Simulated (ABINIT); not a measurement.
Run report: Pt, optical-spectrum calculation (part 1 of 2)

Pt (P6₃/mmc, 2 atoms in the cell), computed with Kohn-Sham DFT of a periodic cell, LDA, PseudoDojo NC SR LDA v0.4.1 standard, no spin polarisation (ABINIT 10.8.3).

The structure derives from a Materials Project entry.

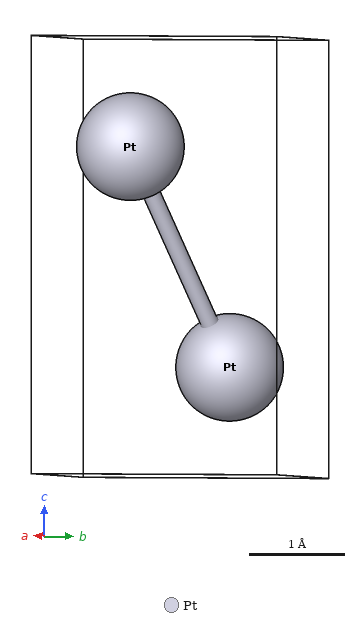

The input geometry (ball-and-stick view of the cell of the calculation, seen at an oblique angle). An atom can appear more than once, as a periodic image. Near neighbours in the periodic cell (some may lie outside the picture): Pt has 12 Pt at 2.72 to 2.79 Å.

**Results in brief**

| quantity | value |
| --- | --- |
| outcome | converged |
| space group (tolerance 0.01 Å) | P6₃/mmc (194) |
| electrons treated | 36 |
| free energy | −7112.2389 eV |
| Fermi energy | 16.511 eV |
| pressure | −0.56 GPa |
| largest force (length of the vector) | under 0.001 eV/Å |
| hardware | 4 threads of Arm Neoverse V2, 24 GiB of memory available, shared host |
| wall time | 3.5 min (CPU time 13 min) |
| peak memory | 7.1 GiB |

Further notes kept with the run: Slow version without MPI-IO support. Processors send data to master. Points of doubt noted for this run: no intraband term. Spin–orbit coupling is left out, which matters for Pt.

**The input**
```
# Datasets
ndtset 3

# Pseudopotentials
pp_dirpath "./"
pseudos "Pt.upf"

# Structure
acell 5.1481742673 5.1481742731 8.7181626777
rprim
     1.0000000000     0.0000000000     0.0000000000
    -0.4999999994     0.8660254041     0.0000000000
     0.0000000000     0.0000000000     1.0000000000
ntypat 1
znucl 78
natom 2
typat 1 1
chkprim 0
chksymtnons 0
tolsym 1.0e-6
xred
            1/3            2/3            1/4
            2/3            1/3            3/4

# Plane-wave basis
ecut 40.0
ecutsm 0.5

# k points
ngkpt 18 18 10
nshiftk 1
shiftk 0.0 0.0 0.5
istwfk *1

# Exchange and correlation
ixc 7

# Bands and occupations
occopt 4
tsmear 0.2 eV

# SCF cycle
nstep 80

# Output
iomode 3
prteig 0
prtebands 0

# Dataset 1: ground state
nband1 22
tolvrs1 1.0e-12
prtden1 1
prtwf1 0
kptopt1 1

# Dataset 2: empty bands at fixed density
iscf2 -3
getden2 1
nband2 34
nbdbuf2 4
tolwfr2 1.0e-12
nstep2 120
prtden2 0
kptopt2 1

# Dataset 3: wave functions and velocity matrix elements in the full zone
optdriver3 8
wfk_task3 "wfk_optics_fullbz"
getwfk3 2
nband3 30
kptopt3 1
prtevk3 1
inclvkb3 2
```

**File optic.abi**
```
&FILES
 ddkfile_1 = 'runo_DS3_1_EVK.nc',
 ddkfile_2 = 'runo_DS3_2_EVK.nc',
 ddkfile_3 = 'runo_DS3_3_EVK.nc',
 wfkfile = 'runo_DS3_WFK.nc'
/
&PARAMETERS
 broadening = 0.003675,
 domega = 0.002,
 maxomega = 0.8,
 scissor = 0.000000,
 tolerance = 0.002
/
&COMPUTATIONS
 num_lin_comp = 2,
 lin_comp = 11,33,
 num_nonlin_comp = 0
/
```

Run as:
```bash
mpirun --bind-to none -np 4 abinit run.abi > log 2>&1
optic optic.abi > optic.log 2>&1
```

**What the program printed**
```
.Version 10.8.3 of ABINIT
 DATASET    1 : space group P6_3/m m c (#194); Bravais hP (primitive hexag.)
================================================================================
 Values of the parameters that define the memory need for DATASET  1.
     intxc =       0    ionmov =       0      iscf =       7    lmnmax =       8
     lnmax =       8     mgfft =      50  mpssoang =       4    mqgrid =    3001
     natom =       2  nloc_mem =       1    nspden =       1   nspinor =       1
    nsppol =       1      nsym =      24    n1xccc =    2501    ntypat =       1
    occopt =       4   xclevel =       1
       mpw =        2455          nfft =       45000          nkpt =         185
================================================================================
================================================================================

 DATASET    2 : space group P6_3/m m c (#194); Bravais hP (primitive hexag.)
================================================================================
 Values of the parameters that define the memory need for DATASET  2.
     intxc =       0    ionmov =       0      iscf =      -3    lmnmax =       8
     lnmax =       8     mgfft =      50  mpssoang =       4    mqgrid =    3001
     natom =       2  nloc_mem =       1    nspden =       1   nspinor =       1
    nsppol =       1      nsym =      24    n1xccc =    2501    ntypat =       1
    occopt =       4   xclevel =       1
       mpw =        2455          nfft =       45000          nkpt =         185
================================================================================
================================================================================

 DATASET    3 : space group P6_3/m m c (#194); Bravais hP (primitive hexag.)
================================================================================
 Values of the parameters that define the memory need for DATASET  3.
     intxc =       0    ionmov =       0      iscf =       7    lmnmax =       8
     lnmax =       8     mgfft =      50  mpssoang =       4    mqgrid =    3001
     natom =       2  nloc_mem =       1    nspden =       1   nspinor =       1
    nsppol =       1      nsym =      24    n1xccc =    2501    ntypat =       1
    occopt =       4   xclevel =       1
       mpw =        2455          nfft =       45000          nkpt =         185
================================================================================
================================================================================

--------------------------------------------------------------------------------
------------- Echo of variables that govern the present computation ------------
--------------------------------------------------------------------------------
 -outvars: echo values of preprocessed input variables --------
            acell      5.1481742673E+00  5.1481742731E+00  8.7181626777E+00 Bohr
              amu      1.95080000E+02
          chkprim           0
      chksymtnons           0
             ecut      4.00000000E+01 Hartree
           ecutsm      5.00000000E-01 Hartree
           getden1          0
           getden2          1
           getden3          0
           getwfk1          0
           getwfk2          0
           getwfk3          2
             iscf1          7
             iscf2         -3
             iscf3          7
              ixc           7
           jdtset        1    2    3
                       outvar_i_n : Printing only first  50 k-points.
         kptrlatt       18    0    0      0   18    0      0    0   10
          kptrlen      8.71816268E+01
            natom           2
            nband1         22
            nband2         34
            nband3         30
           nbdbuf1          0
           nbdbuf2          4
           nbdbuf3          0
           ndtset           3
            ngfft          30      30      50
             nkpt         185
            nstep1         80
            nstep2        120
            nstep3         80
             nsym          24
           ntypat           1
                       prtocc : prtvol=0, do not print more k-points.
                       prtocc : prtvol=0, do not print more k-points.
                       prtocc : prtvol=0, do not print more k-points.
           occopt           4
        optdriver1          0
        optdriver2          0
        optdriver3          8
           prtden1          1
           prtden2          0
           prtden3          1
        prtebands           0
           prteig           0
           prtevk1          0
           prtevk2          0
           prtevk3          1
            prtwf1          0
            prtwf2          1
            prtwf3          1
            rprim      1.0000000000E+00  0.0000000000E+00  0.0000000000E+00
                      -4.9999999940E-01  8.6602540410E-01  0.0000000000E+00
                       0.0000000000E+00  0.0000000000E+00  1.0000000000E+00
           shiftk      0.00000000E+00  0.00000000E+00  5.00000000E-01
          spgroup         194
           tolsym      1.00000000E-06
           tolvrs1     1.00000000E-12
           tolvrs2     0.00000000E+00
           tolvrs3     0.00000000E+00
           tolwfr1     0.00000000E+00
           tolwfr2     1.00000000E-12
           tolwfr3     0.00000000E+00
           tsmear      7.34986444E-03 Hartree
            typat      1  1
         wfk_task1          0
         wfk_task2          0
         wfk_task3          7
                       outvars : Printing only first  50 k-points.
           xangst      6.6642495803E-11  1.5728733189E+00  1.1533632517E+00
                       1.3621482491E+00  7.8643665946E-01  3.4600897551E+00
            xcart      1.2593606541E-10  2.9722998035E+00  2.1795406694E+00
                       2.5740871337E+00  1.4861499017E+00  6.5386220083E+00
             xred      3.3333333333E-01  6.6666666667E-01  2.5000000000E-01
                       6.6666666667E-01  3.3333333333E-01  7.5000000000E-01
            znucl       78.00000

================================================================================

 chkinp: Checking input parameters for consistency, jdtset=   1.

 chkinp: Checking input parameters for consistency, jdtset=   2.

 chkinp: Checking input parameters for consistency, jdtset=   3.

================================================================================
== DATASET  1 ==================================================================

--- !DatasetInfo
iteration_state: {dtset: 1, }
dimensions: {natom: 2, nkpt: 185, mband: 22, nsppol: 1, nspinor: 1, nspden: 1, mpw: 2455, }
cutoff_energies: {ecut:  40.0, pawecutdg:  -1.0, }
electrons: {nelect:   3.60000000E+01, charge:   0.00000000E+00, occopt:   4.00000000E+00, tsmear:   7.34986444E-03, }
meta: {optdriver: 0, ionmov: 0, optcell: 0, iscf: 7, paral_kgb: 0, }
...

 Exchange-correlation functional for the present dataset will be:
  LDA: Perdew-Wang 92 LSD fit to Ceperley-Alder data - ixc=7
  J.P.Perdew and Y.Wang, PRB 45, 13244 (1992)

 Real(R)+Recip(G) space primitive vectors, cartesian coordinates (Bohr,Bohr^-1):
 R(1)=  5.1481743  0.0000000  0.0000000  G(1)=  0.1942436  0.1121466  0.0000000
 R(2)= -2.5740871  4.4584497  0.0000000  G(2)=  0.0000000  0.2242932  0.0000000
 R(3)=  0.0000000  0.0000000  8.7181627  G(3)=  0.0000000  0.0000000  0.1147031
 Unit cell volume ucvol=  2.0010691E+02 bohr^3
 Angles (23,13,12)=  9.00000000E+01  9.00000000E+01  1.20000000E+02 degrees

 getcut: wavevector=  0.0000  0.0000  0.0000  ngfft=  30  30  50
         ecut(hartree)=     40.000   => boxcut(ratio)=   2.01442

--- Pseudopotential description ------------------------------------------------
- pspini: atom type   1  psp file is ./Pt.upf
  78.00000  18.00000  180309                  znucl, zion, pspdat
12 -1012 3 -1 1340                            pspcod,pspxc,lmax,lloc,mmax
     nproj     2     2     2     2

   1.91035336E+03                                ecore*ucvol(ha*bohr**3)
--------------------------------------------------------------------------------

================================================================================

--- !BeginCycle
iteration_state: {dtset: 1, }
solver: {iscf: 7, nstep: 80, nline: 4, wfoptalg: 0, }
tolerances: {tolvrs: 1.00E-12, }
...

     iter   Etot(hartree)      deltaE(h)  residm     vres2
 ETOT  1  -261.16972236214    -2.612E+02 3.692E-01 1.344E+02
 ETOT  2  -261.34551539017    -1.758E-01 6.393E-02 8.096E+01
 ETOT  3  -261.36994390975    -2.443E-02 8.257E-03 9.261E-03
 ETOT  4  -261.36995795813    -1.405E-05 6.900E-03 4.375E-04
 ETOT  5  -261.36995814371    -1.856E-07 2.225E-03 7.025E-05
 ETOT  6  -261.36995816928    -2.557E-08 3.427E-03 5.425E-07
 ETOT  7  -261.36995816942    -1.350E-10 8.224E-04 5.397E-09
 ETOT  8  -261.36995816942     5.684E-14 1.536E-03 4.736E-12
 ETOT  9  -261.36995816942     5.684E-13 9.625E-04 8.546E-15

 At SCF step    9       vres2   =  8.55E-15 < tolvrs=  1.00E-12 =>converged.

 Cartesian components of stress tensor (hartree/bohr^3)
  sigma(1 1)=  6.76971388E-05  sigma(3 2)=  0.00000000E+00
  sigma(2 2)=  6.76969963E-05  sigma(3 1)=  0.00000000E+00
  sigma(3 3)= -7.83592744E-05  sigma(2 1)= -2.02424507E-12
```
